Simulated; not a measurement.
# ZrAu2 (I4/mmm): reference runs

How does ZrAu2 come out in PBE? The cell is run as given and disturbed.

Program: an electronic-structure code. These are calculated values, not measurements. Logs are shortened: lines on timing, memory, paths and dates and some standing lists are left out, and cuts for length are marked.

## Step 1: Starting point

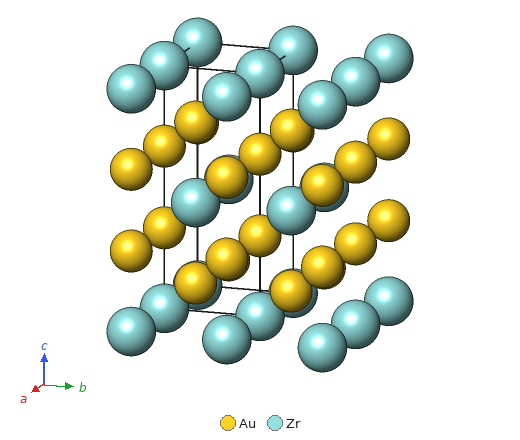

The structure, seen slightly off an axis (gold amber, zirconium light teal).

The cell comes from a database or a generator and needn't be the stable form of this composition.

## Step 2: Single point, PBE

input.yaml reads:

```yaml
crystal:
  lattice:
    - [-1.78522135, 1.78522135, 4.41547012]
    - [1.78522135, -1.78522135, 4.41547012]
    - [1.78522135, 1.78522135, -4.41547012]
  atoms:
    - { symbol: Au, position: [0.33168188, 0.33168188, 0.0] }
    - { symbol: Au, position: [0.66831812, 0.66831812, 0.0] }
    - { symbol: Zr, position: [0.0, 0.0, 0.0] }
hamiltonian:
  xc: pbe
  pseudopotentials: { kind: paw }
kpoints:
  mp_grid: { grid: [10, 10, 10] }
scf:
  occupations: { method: fermi_dirac, width: 0.05 }
output:
  forces: true
  stress: true
  eigenvalues: true
```

Potentials or basis: built-in PAW.

On the command line:

```console
$ dft run input.yaml --threads 2 --pin off --max-ram 5120MiB --backend cpu --events-out ev --progress --plain --runs-dir out
```

Standard output:

```text
Warning: RAYON_NUM_THREADS=2 ignored (pool sized by the plan → 2); use --threads N
basis.fft_grid_basis auto: the FFT boxes are laid along the combinations [[1, 0, 1], [0, 1, 1], [0, 0, 1]] of the cell's own vectors, 3.570, 3.570 and 5.086 Å long. The dense box has 24×24×36 points. Along the cell's own vectors, as sized, it would have 36×36×36, 2.25 times as many. Of the 16 symmetry operations that the crystal satisfies within crystal.symmetry.tolerance (time reversal apart; of a slab, those that keep its plane) the dense box along the cell's own vectors carries 16, and the one as laid loses 12 of those. basis.fft_grid_basis: typed keeps the cell's own vectors: state it where this run's energies or levels are differenced outside the engine with another run's, or held beside a run that keeps those vectors.
Engine: dft, aarch64-unknown-linux-gnu
Pseudopotentials: kind: paw
Pseudopotential: Au, paw, valence charge 19, recommended cutoff 420 eV (normal), Au.paw
Pseudopotential: Zr, paw, valence charge 12, recommended cutoff 420 eV (normal), Zr.paw
Functional definition: PBE
  parameter kappa = 0.804
  parameter beta = 0.06672455060314922
  exchange = pbe_x(kappa = kappa, mu = beta*pi^2/3)
  correlation = pbe_c(beta = beta)
Crystal: 3 atoms, lattice volume = 56.289 Å³
Basis set: ecut = 420 eV, 1079 PW (Γ), FFT grids on a1+a3, a2+a3, a3, exchange–correlation on 48×48×72 points (8 copies of the dense FFT grid, shifted against one another)
Bands: 30, of which v1, the nominal top of the filled ones, is band 25 counted from 1 (24 counted from 0)
Symmetry: 16 space group operations
Space group: I4/mmm (ITA 139), of the structure as read, at distance tolerance 3.8e-5 Å
k-points: 102 of 1000
Non-local potential: Au, projectors of the file, l = 0: 3, l = 1: 2, l = 2: 2, l = 3: 1
Non-local potential: Zr, projectors of the file, l = 0: 3, l = 1: 2, l = 2: 2, l = 3: 2
PAW form: soft (Blöchl's): semilocal exchange-correlation on the pseudo side does not see the compensation charge
PAW one-centre angular grid: Au, 590 points (default); XC on 64 Gauss nodes
PAW one-centre angular grid: Zr, 590 points (default); XC on 64 Gauss nodes
Initial density: superposition of atomic densities (neutral atoms: chi_scale 0, normalization atom), corrected by the library's trained network
Initial wavefunctions: pseudopotential atomic-orbital guess
Functional: x = pbe(κ = 0.804, μ = 0.2195149727645171), c = pbe(β = 0.06672455060314922)
SCF iter   1: F=—  HF=-30484.314373 eV  |F-HF|=—  |Δ(HF+E_count)|=         —  Δρ=6.73e-3  dr2=3.15e-2  ethr=1.77e-3  ⟨swp⟩=4.7  Hψ=10230  notcnv=0
preconditioner: auto → Kerker (q_TF=auto, 2.675 Å⁻¹)  [metal: Δε(μ)=0.012 eV  Ē_g=11.148 eV  σ=0.050 eV  W_gap=0.06  n_scr=14 (ndim 8)  ℏωp=28.0 eV  f_vac=0.000  D(μ)=1.76/eV (n_scr^D=10)]
SCF iter   2: F=—  HF=-30484.311978 eV  |F-HF|=—  |Δ(HF+E_count)|=   2.40e-3  Δρ=3.80e-3  dr2=1.10e-2  ethr=6.30e-5  ⟨swp⟩=1.0  Hψ=3877  notcnv=0
SCF iter   3: F=—  HF=-30484.310103 eV  |F-HF|=—  |Δ(HF+E_count)|=   1.88e-3  Δρ=7.37e-4  dr2=5.32e-4  ethr=2.20e-5  ⟨swp⟩=2.9  Hψ=4738  notcnv=0
SCF iter   4: F=—  HF=-30484.310022 eV  |F-HF|=—  |Δ(HF+E_count)|=   8.12e-5  Δρ=2.99e-4  dr2=5.19e-5  ethr=1.06e-6  ⟨swp⟩=2.4  Hψ=4165  notcnv=0
SCF iter   5: F=—  HF=-30484.310012 eV  |F-HF|=—  |Δ(HF+E_count)|=   9.53e-6  Δρ=6.53e-5  dr2=2.45e-6  ethr=1.04e-7  ⟨swp⟩=2.1  Hψ=4507  notcnv=0
SCF iter   6: F=—  HF=-30484.310013 eV  |F-HF|=—  |Δ(HF+E_count)|=   1.58e-7  Δρ=1.39e-5  dr2=1.13e-7  ethr=4.90e-9  ⟨swp⟩=2.0  Hψ=4331  notcnv=0
SCF iter   7: F=-30484.310013 eV  HF=-30484.310013 eV  |F-HF|=1.21e-9  |Δ(HF+E_count)|=   3.18e-9  Δρ=3.37e-6  dr2=7.02e-9  ethr=2.00e-10  ⟨swp⟩=4.1  Hψ=9887  notcnv=0
SCF 1 converged in 7 iterations: F = -30484.310013 eV  dr2 = 7.02e-9
SCF converged after 7 iterations
Free energy (F): -30484.310013 eV
Harris-Foulkes:  -30484.310013 eV  (|F-HF|=1.21e-9)
Internal energy: -30484.295147 eV  (E = F + TS)
E sigma→0 (E₀):  -30484.302580 eV
Entropy (-TS):   -0.014865 eV (-4.955 meV/atom)
Fermi energy:    18.996079 eV
--- Per-component energies (eV) ---
  E_band       = -562.258181
  E_kinetic    = 1541.658877
  E_local      = -4467.572077  (includes V_loc(G=0)·N_el)
  E_nonlocal   = 221.535191
  E_hartree    = 1843.083375
  E_xc         = -620.099152
  E_vxc        = -744.650648  (∫ρ·V_xc dr)
  E_paw        = -22364.170429  (= ΣΔE_a)
  E_vpaw       = -799.399890  (= ΣTr[D̂ρ^β])
  E_aug_tail   = 0.002819  (compensation charges beyond the density's cutoff)
  E_ewald      = -6638.733751
  E_smearing   = -0.014865  (= −TS)
  E_closure    = 0.000000  (closes the sum)
  Σ components = -30484.310013   (vs F -30484.310013, Δ=0.00e0)
--- Forces (eV/Å), atoms counted from 1 ---
  atom   1  Au    -0.00000000    -0.00000000     0.02478772
  atom   2  Au     0.00000000    -0.00000000    -0.02478772
  atom   3  Zr    -0.00000000     0.00000000     0.00000000
  max |Σ_I F_I| component: 3.47e-18 eV/Å
--- Stress (GPa, compression-positive) ---
        2.536206      -0.000000       0.000000
       -0.000000       2.536206      -0.000000
        0.000000      -0.000000       2.159577
  P = ⅓ Tr σ = 2.4107 GPa (24.107 kbar)
--- Band table (eV; the first three rows and the last of 102) ---
  k-point 0: bands = ["-87.5201", "-87.5119", "-39.0276", "-38.9505", "-38.9253", "-38.9253", "-38.8616", "-38.8616", "-30.7580", "-8.8206", "-8.6850", "-8.6850", "9.7686", "12.6059", "13.2009", "13.2513", "13.4734", "13.7953", "13.9540", "13.9540", "14.1636", "14.1636", "15.2879", "16.9578", "19.0035", "19.2979", "19.2979", "20.4723", "21.4704", "25.4429"]
  k-point 1: bands = ["-87.5198", "-87.5122", "-39.0270", "-38.9575", "-38.9268", "-38.9134", "-38.8683", "-38.8614", "-30.7555", "-8.8164", "-8.7035", "-8.7013", "10.0712", "12.6863", "13.1099", "13.2301", "13.4265", "13.6308", "13.8982", "13.9600", "14.0984", "14.4291", "15.2178", "17.1622", "18.8827", "19.0733", "19.1665", "21.3545", "21.7025", "25.5521"]
  k-point 2: bands = ["-87.5188", "-87.5130", "-39.0247", "-38.9650", "-38.9306", "-38.8930", "-38.8866", "-38.8610", "-30.7490", "-8.8066", "-8.7489", "-8.7437", "10.8354", "12.7499", "12.9111", "13.0468", "13.5121", "13.6090", "13.8144", "13.9960", "14.0280", "14.7629", "15.3137", "17.5391", "18.7435", "18.7556", "19.3857", "20.7441", "23.3071", "24.0203"]
  k-point 101: bands = ["-87.5189", "-87.5131", "-38.9917", "-38.9874", "-38.9289", "-38.9289", "-38.8581", "-38.8581", "-30.7555", "-8.8379", "-8.6826", "-8.6826", "11.4732", "12.0099", "12.1084", "12.8541", "13.4255", "13.4255", "13.4633", "14.5333", "14.5333", "14.5692", "14.8873", "15.6005", "18.8409", "20.9563", "20.9563", "21.0653", "21.6125", "23.2229"]
```

It took 3.5 s on 2 threads of Arm Neoverse V2, shared host; peak memory 0.41 GiB.

What came out:

```
Free energy            : -30484.3100 eV
Pressure               : 2.4 GPa
Largest force          : 0.025 eV/Å
Band gap on the k mesh : none (metal or under the smearing width)
```

Forces on the atoms (eV/Å):
```
Au   0.000  0.000  0.025
Au   0.000  0.000 -0.025
Zr   0.000  0.000  0.000
```

## Step 3: Single point, PBE (atoms moved at random, drawn with an rms of 0.05 Å)

Edit input.yaml of step 2 so:

```diff
@@ -6,5 +6,5 @@
   atoms:
-    - { symbol: Au, position: [0.33168188, 0.33168188, 0.0] }
-    - { symbol: Au, position: [0.66831812, 0.66831812, 0.0] }
-    - { symbol: Zr, position: [0.0, 0.0, 0.0] }
+    - { symbol: Au, position: [0.326706, 0.320081, -0.008755] }
+    - { symbol: Au, position: [0.669623, 0.668191, -0.00079] }
+    - { symbol: Zr, position: [-0.015944, -0.002679, -0.020863] }
 hamiltonian:
```

Potentials or basis: built-in PAW.

On the command line:

```console
$ dft run input.yaml --threads 2 --pin off --max-ram 5120MiB --backend cpu --events-out ev --progress --plain --runs-dir out
```

Standard output:

```text
Warning: RAYON_NUM_THREADS=2 ignored (pool sized by the plan → 2); use --threads N
basis.fft_grid_basis auto: the FFT boxes are laid along the combinations [[1, 0, 1], [0, 1, 1], [0, 0, 1]] of the cell's own vectors, 3.570, 3.570 and 5.086 Å long. The dense box has 24×24×36 points. Along the cell's own vectors, as sized, it would have 36×36×36, 2.25 times as many. basis.fft_grid_basis: typed keeps the cell's own vectors: state it where this run's energies or levels are differenced outside the engine with another run's, or held beside a run that keeps those vectors.
[... 9 set-up lines as earlier in the session ...]
Crystal: 3 atoms, lattice volume = 56.289 Å³
Basis set: ecut = 420 eV, 1079 PW (Γ), FFT grids on a1+a3, a2+a3, a3, exchange–correlation on 48×48×72 points (8 copies of the dense FFT grid, shifted against one another)
Bands: 30, of which v1, the nominal top of the filled ones, is band 25 counted from 1 (24 counted from 0)
Symmetry: 1 space group operations
Space group: P1 (ITA 1), of the structure as read, at distance tolerance 3.8e-5 Å
[... 30 lines left out ...]
  E_nonlocal   = 221.560875
  E_hartree    = 1850.095080
  E_xc         = -620.103082
  E_vxc        = -744.659632  (∫ρ·V_xc dr)
  E_paw        = -22364.172906  (= ΣΔE_a)
  E_vpaw       = -799.388798  (= ΣTr[D̂ρ^β])
  E_aug_tail   = 0.002832  (compensation charges beyond the density's cutoff)
  E_ewald      = -6631.653560
  E_smearing   = -0.013278  (= −TS)
  E_closure    = 0.000000  (closes the sum)
  Σ components = -30484.293591   (vs F -30484.293591, Δ=0.00e0)
--- Forces (eV/Å), atoms counted from 1 ---
  atom   1  Au     0.10003363    -0.07679155     0.38346431
  atom   2  Au    -0.09491013    -0.13006015    -0.16632967
  atom   3  Zr    -0.00512409     0.20686827    -0.21712994
  max |Σ_I F_I| component: 1.66e-5 eV/Å
--- Stress (GPa, compression-positive) ---
        2.622975      -0.000365       0.139482
       -0.000365       2.551072      -0.005442
        0.139482      -0.005442       2.367256
  P = ⅓ Tr σ = 2.5138 GPa (25.138 kbar)
--- Band table (eV; the first three rows and the last of 504) ---
  k-point 0: bands = ["-87.5296", "-87.5061", "-39.0291", "-38.9595", "-38.9337", "-38.9305", "-38.8569", "-38.8560", "-30.7537", "-8.8220", "-8.6780", "-8.6761", "9.7551", "12.5395", "13.1494", "13.2412", "13.4904", "13.8503", "13.9365", "13.9610", "14.1702", "14.1808", "15.3560", "16.9854", "18.9688", "19.2954", "19.3022", "20.4221", "21.4592", "25.5110"]
  k-point 1: bands = ["-87.5295", "-87.5063", "-39.0286", "-38.9664", "-38.9343", "-38.9195", "-38.8631", "-38.8563", "-30.7512", "-8.8180", "-8.6957", "-8.6929", "10.0580", "12.6240", "13.0574", "13.2046", "13.4247", "13.6722", "13.8879", "13.9464", "14.1485", "14.4749", "15.2845", "17.1746", "18.8365", "19.0416", "19.1983", "21.3415", "21.6628", "25.6281"]
  k-point 2: bands = ["-87.5291", "-87.5065", "-39.0268", "-38.9738", "-38.9380", "-38.9033", "-38.8769", "-38.8558", "-30.7448", "-8.8085", "-8.7404", "-8.7353", "10.8257", "12.7109", "12.8597", "12.9975", "13.5324", "13.6009", "13.8101", "13.9835", "14.1001", "14.8110", "15.3642", "17.5499", "18.6293", "18.8397", "19.3717", "20.7426", "23.2546", "24.0023"]
  k-point 503: bands = ["-87.5293", "-87.5065", "-38.9994", "-38.9887", "-38.9364", "-38.9347", "-38.8542", "-38.8532", "-30.7511", "-8.8402", "-8.6754", "-8.6737", "11.3997", "12.0282", "12.0822", "12.9338", "13.3620", "13.4522", "13.4759", "14.4626", "14.4672", "14.6278", "14.9958", "15.5606", "18.8014", "21.0090", "21.0126", "21.0858", "21.5983", "23.2196"]
```

Run time: 28 s. Hardware: 2 threads of Arm Neoverse V2, shared host; peak memory 0.9 GiB.

Results:

```
Free energy            : -30484.2936 eV
Pressure               : 2.5 GPa
Largest force          : 0.404 eV/Å
Band gap on the k mesh : none (metal or under the smearing width)
```

Forces in eV/Å, atoms in the order of the input:
```
Au   0.100 -0.077  0.383
Au  -0.095 -0.130 -0.166
Zr  -0.005  0.207 -0.217
```
